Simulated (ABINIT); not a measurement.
# RbCl (Pm-3m) in ABINIT: a series of runs

The runs below take RbCl through single point, with PBEsol, WC.

Everything below comes from runs of ABINIT 10.8.3 (patched build). Logs are shortened: lines on timing, memory, paths and dates and some standing lists are left out, and cuts for length are marked. The log counts tension as positive stress, the text compression.

## (1) The crystal as given

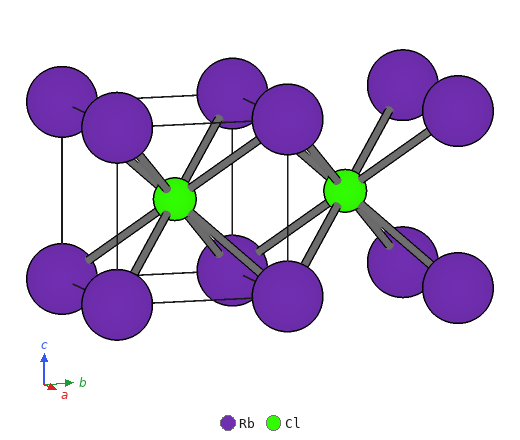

The structure, seen slightly off an axis (rubidium purple, chlorine green).

Measurements of this composition are mostly on another form, of space group No. 225.

## (2) Single point, PBEsol

File run.abi:

```
pp_dirpath "./"
pseudos "Rb.GGA_PBE-JTH.xml, Cl.GGA_PBE-JTH.xml"

acell 3.93597051 3.93597051 3.93597051 Angstrom
rprim
     1.0000000000     0.0000000000     0.0000000000
     0.0000000000     1.0000000000     0.0000000000
     0.0000000000     0.0000000000     1.0000000000
ntypat 2
znucl 37 17
natom 2
typat 1 2
xred
     0.0000000000     0.0000000000     0.0000000000
     0.5000000000     0.5000000000     0.5000000000

ecut 680.284656 eV
pawecutdg 47.0
pawxcdev 0

kptopt 1
ngkpt 5 5 5
nshiftk 1
shiftk 0.0 0.0 0.0

ixc -116133

nband 12
occopt 3
tsmear 0.05 eV

nstep 100
tolvrs 1.0e-9

iomode 3
prtwf 0
prteig 0
prtebands 0
enunit 1
prtden 1
prtvha 1
prtvclmb 1
prtpot 1
```

Potentials or basis: JTH PAW PBE v2.0.

Run with:

```console
$ abinit run.abi > log 2>&1
```

run.abo:

```text
.Version 10.8.3 of ABINIT
 Symmetries : space group Pm -3 m (#221); Bravais cP (primitive cubic)
================================================================================
 Values of the parameters that define the memory need of the present run
     intxc =       0    ionmov =       0      iscf =      17    lmnmax =      13
     lnmax =       5     mgfft =      36  mpssoang =       3    mqgrid =    3001
     natom =       2  nloc_mem =       2    nspden =       1   nspinor =       1
    nsppol =       1      nsym =      48    n1xccc =       1    ntypat =       2
    occopt =       3   xclevel =       2
       mpw =        2473          nfft =       46656          nkpt =          10
 PAW method is used; the additional fine FFT grid is defined by:
   mgfftf=        48    nfftf =    110592
================================================================================
================================================================================

--------------------------------------------------------------------------------
------------- Echo of variables that govern the present computation ------------
--------------------------------------------------------------------------------
 -outvars: echo values of preprocessed input variables --------
            acell      7.4379063035E+00  7.4379063035E+00  7.4379063035E+00 Bohr
              amu      8.54678000E+01  3.54527000E+01
             ecut      2.50000000E+01 Hartree
           enunit           1
              ixc     -116133
         kptrlatt        5    0    0      0    5    0      0    0    5
          kptrlen      3.71895315E+01
            natom           2
            nband          12
            ngfft          36      36      36
          ngfftdg          48      48      48
             nkpt          10
            nstep         100
             nsym          48
           ntypat           2
           occopt           3
        pawecutdg      4.70000000E+01 Hartree
         pawxcdev           0
        prtebands           0
           prteig           0
           prtpot           1
         prtvclmb           1
           prtvha           1
            prtwf           0
          spgroup         221
           tolvrs      1.00000000E-09
           tsmear      1.83746611E-03 Hartree
            typat      1  2
           useylm           1
           xangst      0.0000000000E+00  0.0000000000E+00  0.0000000000E+00
                       1.9679852550E+00  1.9679852550E+00  1.9679852550E+00
            xcart      0.0000000000E+00  0.0000000000E+00  0.0000000000E+00
                       3.7189531518E+00  3.7189531518E+00  3.7189531518E+00
             xred      0.0000000000E+00  0.0000000000E+00  0.0000000000E+00
                       5.0000000000E-01  5.0000000000E-01  5.0000000000E-01
            znucl       37.00000   17.00000

================================================================================

 chkinp: Checking input parameters for consistency.

================================================================================
== DATASET  1 ==================================================================

--- !DatasetInfo
iteration_state: {dtset: 1, }
dimensions: {natom: 2, nkpt: 10, mband: 12, nsppol: 1, nspinor: 1, nspden: 1, mpw: 2473, }
cutoff_energies: {ecut:  25.0, pawecutdg:  47.0, }
electrons: {nelect:   1.60000000E+01, charge:   0.00000000E+00, occopt:   3.00000000E+00, tsmear:   1.83746611E-03, }
meta: {optdriver: 0, ionmov: 0, optcell: 0, iscf: 17, paral_kgb: 0, }
...

 Real(R)+Recip(G) space primitive vectors, cartesian coordinates (Bohr,Bohr^-1):
 R(1)=  7.4379063  0.0000000  0.0000000  G(1)=  0.1344464  0.0000000  0.0000000
 R(2)=  0.0000000  7.4379063  0.0000000  G(2)=  0.0000000  0.1344464  0.0000000
 R(3)=  0.0000000  0.0000000  7.4379063  G(3)=  0.0000000  0.0000000  0.1344464
 Unit cell volume ucvol=  4.1148320E+02 bohr^3
 Angles (23,13,12)=  9.00000000E+01  9.00000000E+01  9.00000000E+01 degrees

 Coarse grid specifications (used for wave-functions):

 getcut: wavevector=  0.0000  0.0000  0.0000  ngfft=  36  36  36
         ecut(hartree)=     25.000   => boxcut(ratio)=   2.15039

 Fine grid specifications (used for densities):

 getcut: wavevector=  0.0000  0.0000  0.0000  ngfft=  48  48  48
         ecut(hartree)=     47.000   => boxcut(ratio)=   2.09111

--- Pseudopotential description ------------------------------------------------
- pspini: atom type   1  psp file is ./Rb.GGA_PBE-JTH.xml
 Pseudopotential format is: paw10
 basis_size (lnmax)=  5 (lmn_size= 13), orbitals=   0   0   1   1   2
 Spheres core radius: rc_sph= 2.31324876
 Shapefunction is BESSEL type: shapef(r,l)=aa(1,l)*jl(q(1,l)*r)+aa(2,l)*jl(q(2,l)*r)
 Radius for shape functions =  1.75956284
 Compensation charge density is not taken into account in XC energy/potential

- pspini: atom type   2  psp file is ./Cl.GGA_PBE-JTH.xml
 Pseudopotential format is: paw10
 basis_size (lnmax)=  4 (lmn_size=  8), orbitals=   0   0   1   1
 Spheres core radius: rc_sph= 1.80364889
 Shapefunction is SIN type: shapef(r)=[sin(pi*r/rshp)/(pi*r/rshp)]**2
 Radius for shape functions =  1.25423680
 Compensation charge density is not taken into account in XC energy/potential

   8.69877870E+02                                ecore*ucvol(ha*bohr**3)
--------------------------------------------------------------------------------

================================================================================

--- !BeginCycle
iteration_state: {dtset: 1, }
solver: {iscf: 17, nstep: 100, nline: 4, wfoptalg: 10, }
tolerances: {tolvrs: 1.00E-09, }
...

     iter   Etot(hartree)      deltaE(h)  residm     nres2
 ETOT  1  -39.578854889167    -3.958E+01 2.306E-02 1.546E+00
 ETOT  2  -39.601032595825    -2.218E-02 4.283E-03 3.827E-01
 ETOT  3  -39.600188782965     8.438E-04 5.328E-04 1.430E-01
 ETOT  4  -39.599769905484     4.189E-04 2.098E-04 9.245E-03
 ETOT  5  -39.599787768528    -1.786E-05 4.668E-04 6.264E-04
 ETOT  6  -39.599792546920    -4.778E-06 1.498E-04 3.910E-05
 ETOT  7  -39.599792631857    -8.494E-08 5.960E-04 8.617E-06
 ETOT  8  -39.599792597463     3.439E-08 1.004E-04 8.599E-07
 ETOT  9  -39.599792595307     2.156E-09 3.234E-04 2.578E-08
 ETOT 10  -39.599792595286     2.029E-11 6.565E-05 1.085E-09
 ETOT 11  -39.599792595285     1.236E-12 1.150E-04 1.883E-10

 At SCF step   11       nres2   =  1.88E-10 < tolvrs=  1.00E-09 =>converged.

 Cartesian components of stress tensor (hartree/bohr^3)
  sigma(1 1)=  1.99936996E-05  sigma(3 2)=  0.00000000E+00
  sigma(2 2)=  1.99936996E-05  sigma(3 1)=  0.00000000E+00
  sigma(3 3)=  1.99936996E-05  sigma(2 1)=  0.00000000E+00

--- !ResultsGS
iteration_state: {dtset: 1, }
comment   : Summary of ground state results
lattice_vectors:
- [  7.4379063,   0.0000000,   0.0000000, ]
- [  0.0000000,   7.4379063,   0.0000000, ]
- [  0.0000000,   0.0000000,   7.4379063, ]
lattice_lengths: [   7.43791,    7.43791,    7.43791, ]
lattice_angles: [ 90.000,  90.000,  90.000, ] # degrees, (23, 13, 12)
lattice_volume:   4.1148320E+02
convergence: {deltae:  1.236E-12, res2:  1.883E-10, residm:  1.150E-04, diffor: null, }
etotal    :  -3.95997926E+01
entropy   :   0.00000000E+00
fermie    :   7.18807543E-02
cartesian_stress_tensor: # hartree/bohr^3
- [  1.99936996E-05,   0.00000000E+00,   0.00000000E+00, ]
- [  0.00000000E+00,   1.99936996E-05,   0.00000000E+00, ]
- [  0.00000000E+00,   0.00000000E+00,   1.99936996E-05, ]
pressure_GPa:  -5.8823E-01
xred      :
- [  0.0000E+00,   0.0000E+00,   0.0000E+00, Rb]
- [  5.0000E-01,   5.0000E-01,   5.0000E-01, Cl]
cartesian_forces: # hartree/bohr
- [ -0.00000000E+00,  -0.00000000E+00,  -0.00000000E+00, ]
- [ -0.00000000E+00,  -0.00000000E+00,  -0.00000000E+00, ]
force_length_stats: {min:   0.00000000E+00, max:   0.00000000E+00, mean:   0.00000000E+00, }
...

 Integrated electronic density in atomic spheres:
 ------------------------------------------------
 Atom  Sphere_radius  Integrated_density
    1        2.31325          6.89121505
    2        1.80365          4.34494342

================================================================================

 ----iterations are completed or convergence reached----

 Mean square residual over all n,k,spin=   14.370E-07; max=  11.504E-05
 reduced coordinates (array xred) for    2 atoms
       0.000000000000      0.000000000000      0.000000000000
       0.500000000000      0.500000000000      0.500000000000
 rms dE/dt=  0.0000E+00; max dE/dt=  0.0000E+00; dE/dt below (all hartree)
    1       0.000000000000      0.000000000000      0.000000000000
    2       0.000000000000      0.000000000000      0.000000000000

 cartesian coordinates (angstrom) at end:
    1      0.00000000000000     0.00000000000000     0.00000000000000
    2      1.96798525500000     1.96798525500000     1.96798525500000

 cartesian forces (hartree/bohr) at end:
    1     -0.00000000000000    -0.00000000000000    -0.00000000000000
    2     -0.00000000000000    -0.00000000000000    -0.00000000000000
 frms,max,avg= 0.0000000E+00 0.0000000E+00   0.000E+00  0.000E+00  0.000E+00 h/b

 cartesian forces (eV/Angstrom) at end:
    1     -0.00000000000000    -0.00000000000000    -0.00000000000000
    2     -0.00000000000000    -0.00000000000000    -0.00000000000000
 frms,max,avg= 0.0000000E+00 0.0000000E+00   0.000E+00  0.000E+00  0.000E+00 e/A
 length scales=  7.437906303550  7.437906303550  7.437906303550 bohr
              =  3.935970510000  3.935970510000  3.935970510000 angstroms
 Fermi (or HOMO) energy (eV) =   1.95597   Average Vxc (eV)=  -8.55662
 Eigenvalues (   eV  ) for nkpt=  10  k points:
 kpt#   1, nband= 12, wtk=  0.00800, kpt=  0.0000  0.0000  0.0000 (reduced coord)
 -25.45935  -13.32465   -9.38258   -9.38258   -9.38258   -1.05084   -1.05084   -1.05084
   3.80605    5.22196    5.22196   10.09438
 prteigrs : prtvol=0 or 1, do not print more k-points.

--- !EnergyTerms
iteration_state     : {dtset: 1, }
comment             : Components of total free energy in Hartree
kinetic             :  1.51241635910421E+01
hartree             :  6.41645008971440E+00
xc                  : -1.10594685724313E+01
Ewald energy        : -3.15876931880522E+01
psp_core            :  2.11400579116361E+00
local_psp           : -1.98840677380257E+01
PAW spherical_terms : -7.23192103701379E-01
internal            : -3.95998021302905E+01
'-kT*entropy'       :  1.25327081198538E-15
total_energy        : -3.95998021302905E+01
total_energy_eV     : -1.07756551103176E+03
...

--- !EnergyTermsDC
iteration_state     : {dtset: 1, }
comment             : '"Double-counting" decomposition of free energy'
band_energy         : -5.29627896560758E+00
Ewald energy        : -3.15876931880522E+01
psp_core            :  2.11400579116361E+00
xc_dc               : -5.90099556979047E+00
PAW spherical_terms :  1.07116933700149E+00
internal            : -3.95997925952852E+01
'-kT*entropy'       :  1.25327081198538E-15
total_energy_dc     : -3.95997925952852E+01
total_energy_dc_eV  : -1.07756525157104E+03
...

--- !EnergyTermsWithPAWCore
iteration_state     : {dtset: 1, }
comment             : 'Components of total free energy, including PAW core contributions'
Total energy        : -3.44033547477709E+03
Total energy DC     : -3.44033546524209E+03
Total energy (eV)   : -9.36162974199099E+04
Total energy DC (eV): -9.36162971604492E+04
...

 Cartesian components of stress tensor (hartree/bohr^3)
  sigma(1 1)=  1.99936996E-05  sigma(3 2)=  0.00000000E+00
  sigma(2 2)=  1.99936996E-05  sigma(3 1)=  0.00000000E+00
  sigma(3 3)=  1.99936996E-05  sigma(2 1)=  0.00000000E+00

-Cartesian components of stress tensor (GPa)         [Pressure= -5.8823E-01 GPa]
- sigma(1 1)=  5.88234952E-01  sigma(3 2)=  0.00000000E+00
- sigma(2 2)=  5.88234952E-01  sigma(3 1)=  0.00000000E+00
- sigma(3 3)=  5.88234952E-01  sigma(2 1)=  0.00000000E+00

== END DATASET(S) ==============================================================
================================================================================

 -outvars: echo values of variables after computation  --------
            acell      7.4379063035E+00  7.4379063035E+00  7.4379063035E+00 Bohr
           etotal     -3.9599792595E+01
            fcart     -0.0000000000E+00 -0.0000000000E+00 -0.0000000000E+00
                      -0.0000000000E+00 -0.0000000000E+00 -0.0000000000E+00
           strten      1.9993699647E-05  1.9993699647E-05  1.9993699647E-05
                       0.0000000000E+00  0.0000000000E+00  0.0000000000E+00
           xangst      0.0000000000E+00  0.0000000000E+00  0.0000000000E+00
                       1.9679852550E+00  1.9679852550E+00  1.9679852550E+00
             xred      0.0000000000E+00  0.0000000000E+00  0.0000000000E+00
                       5.0000000000E-01  5.0000000000E-01  5.0000000000E-01
 Calculation completed.
```

It took 16 s on 1 thread of Arm Neoverse V1, shared host; peak memory 0.12 GiB.

Results:

* Free energy: -1077.5653 eV
* Pressure: -0.6 GPa
* Band gap on the k mesh: 4.80 eV, indirect (least direct gap 4.86 eV)
* Valence electrons inside the program's atomic spheres: Rb 6.89; Cl 4.34

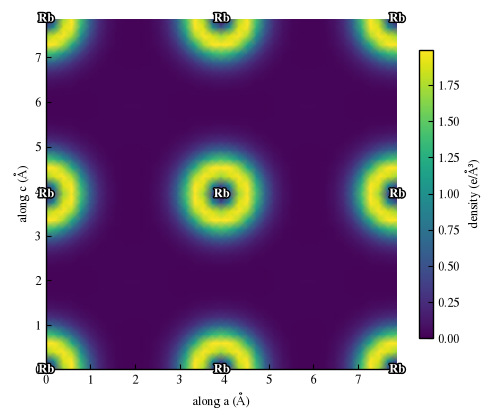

Electron density as the program wrote it (valence pseudo-density with compensation charges) in the ac plane at y = 0.000 (fractional), which holds Rb.

Caveat: the PAW data sets were made with another functional, which shifts forces and pressure a little; an odd mesh through Γ misses points on the zone boundary, where band edges often lie.

## (3) Single point, WC

File run.abi:

```
# Pseudopotentials
pp_dirpath "./"
pseudos "Rb.upf, Cl.upf"

# Structure
acell 3.93597051 3.93597051 3.93597051 Angstrom
rprim
     1.0000000000     0.0000000000     0.0000000000
     0.0000000000     1.0000000000     0.0000000000
     0.0000000000     0.0000000000     1.0000000000
ntypat 2
znucl 37 17
natom 2
typat 1 2
xcart
     0.0000000000     0.0000000000     0.0000000000
     1.9679852550     1.9679852550     1.9679852550 Angstrom

# Plane-wave basis
ecut 680.284656 eV

# k points
kptopt 1
ngkpt 5 5 5
nshiftk 1
shiftk 0.0 0.0 0.0

# Exchange and correlation
ixc 23

# Bands and occupations
nband 12
occopt 3
tsmear 0.00183747

# SCF cycle
nstep 100
tolvrs 1.0e-10

# Output
iomode 3
prtwf 0
prtden 0
prteig 0
prtebands 0
enunit 2
```

Potentials or basis: PseudoDojo NC SR PBEsol v0.4 stringent.

Run with:

```console
$ abinit run.abi > log 2>&1
```

Wall time 9.8 s (1 thread of Arm Neoverse V1, shared host); peak memory 0.07 GiB.

It converged, with:

```yaml
Free_energy: -1186.4962 eV
Pressure: -0.7 GPa
Band_gap_on_the_k_mesh: 4.85 eV, indirect (least direct gap 4.90 eV)
Valence_electrons_inside_the_program's_atomic_spheres: Rb 6.01; Cl 5.05
```

Levels at points of the mesh, in eV from the valence-band top:
```csv
k point,band 4,band 5,band 6,band 7,band 8,band 9,band 10,band 11,band 12
"(0.00, 0.00, 0.00)",-8.38,-8.38,-0.06,-0.06,-0.06,4.85,6.19,6.19,10.96
```

Caveat: the cutoff is short for stress, so the pressure is rough; the potentials were made for another functional, which shifts forces and pressure; an odd mesh through Γ misses points on the zone boundary, where band edges often lie.
